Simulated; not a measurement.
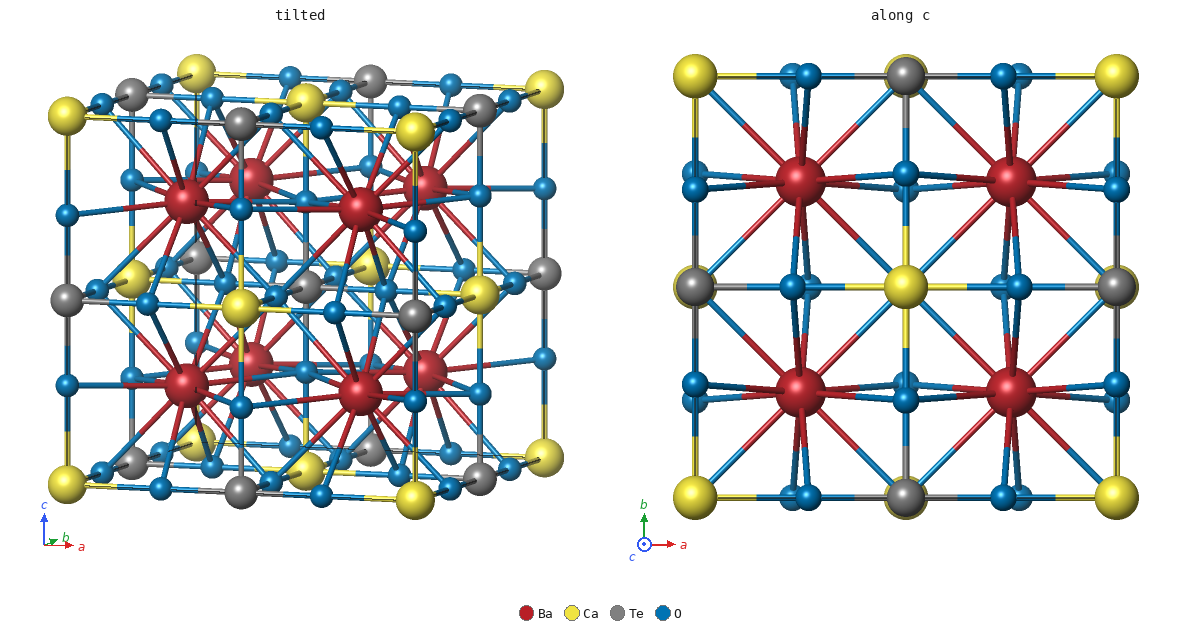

We look at a ball-and-stick model of the crystal slightly off an axis and along the c axis. The wireframe shows the conventional unit cell. Cell: a = 8.37 Å, b = 8.37 Å, c = 8.37 Å, α = 90.00°, β = 90.00°, γ = 90.00°.

Where the cell comes from: a structure as deposited in the Crystallography Open Database, scaled to 100.4 % of the listed volume. No relaxation was applied. The program was used for an electronic-structure calculation on it.

Question: Describe the crystal.

Answer: The formula is Ba₂CaTeO₆. It belongs to space group Fm-3m (No. 225) and has a face-centred cubic lattice. In terms of structure types, this is double perovskite (elpasolite, K₂NaAlF₆ type). There are 40 atoms in the cell: 8 Ba, 4 Ca, 4 Te, 24 O. Within bonding distance, the neighbour counts come to Ba 12, Ca 6, Te 6 and O 6.

Run with an electronic-structure code, DFT, PAW plane waves, r2SCAN and these settings: plane waves up to 500 eV, k-points about 0.26 Å⁻¹ apart, Fermi-Dirac smearing of 0.11 eV, no spin polarisation.

Question: Does it come out as a metal, or with a gap?

Answer: An insulator at this level, with a gap of 4.20 eV on the k-mesh.

Question: State the Bader charges by element.

Answer: Ba +1.60 e; Ca +1.58 e; Te +3.41 e; O -1.36 e.

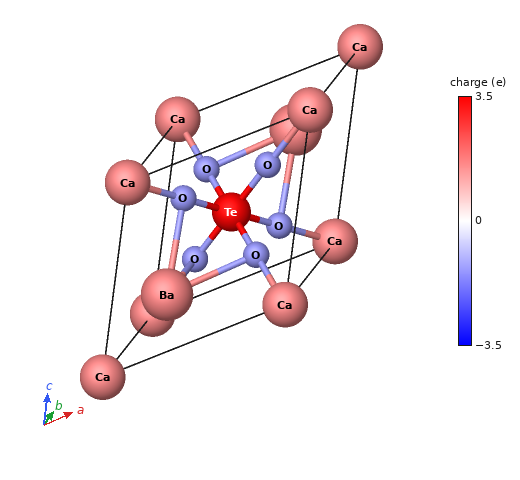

The atoms coloured by those charges. The run's cell of 10 atoms is drawn, so axes and origin can differ from the first picture.

Question: Can this geometry be taken as optimised?

Answer: No. The largest force is 0.28 eV/Å, on O. The pressure is 1.4 GPa, so the cell would expand.

The run behind this (10 atoms in its input) took 75 s of wall time on one thread (processor not recorded). The program was a development build.
